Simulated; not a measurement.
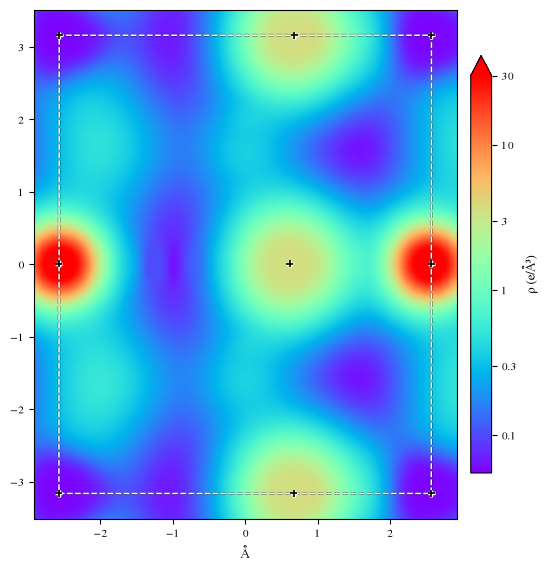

The valence pseudo-density on a plane through atoms (crosses mark nuclei in the plane).

Computed with DFT r2SCAN, scalar-relativistic, plane waves, PAW.

Candidates:
A. AlGa₃N₄, a = 5.14 Å, b = 3.16 Å, c = 5.48 Å, α = 90.00°, β = 90.04°, γ = 90.00°. Space group Pm; a cell that goes back to a database of computed crystals (as listed there, or changed since), not necessarily the ambient phase.
B. Al₃Cu₂, a = 4.10 Å, b = 4.10 Å, c = 9.98 Å, α = 90.00°, β = 90.00°, γ = 60.00°. Space group P-3m1; a cell that goes back to a database of computed crystals (as listed there, or changed since), not necessarily the ambient phase; computed without spin polarisation.
C. MnS, a = 5.65 Å, b = 5.65 Å, c = 5.65 Å, α = 90.00°, β = 90.00°, γ = 90.00°. Space group F-43m; spin-polarised.

### Which candidate gave the map?

Candidate A: AlGa₃N₄ on the (011) plane of the conventional cell, which holds Al, Ga and N. Al–N (1.90 Å): the density is about 0.7 e/Å³ at the midpoint. Ga–N (1.95 Å): ρ is about 0.77 e/Å³ halfway.

Cost: 3 timed runs behind this (inputs of 2 to 10 atoms) took 70 s to 2.9 min of wall time each, on 1 to 2 threads of various Arm Neoverse and Intel Xeon processors. The hosts were shared with other jobs. The program was a development build.
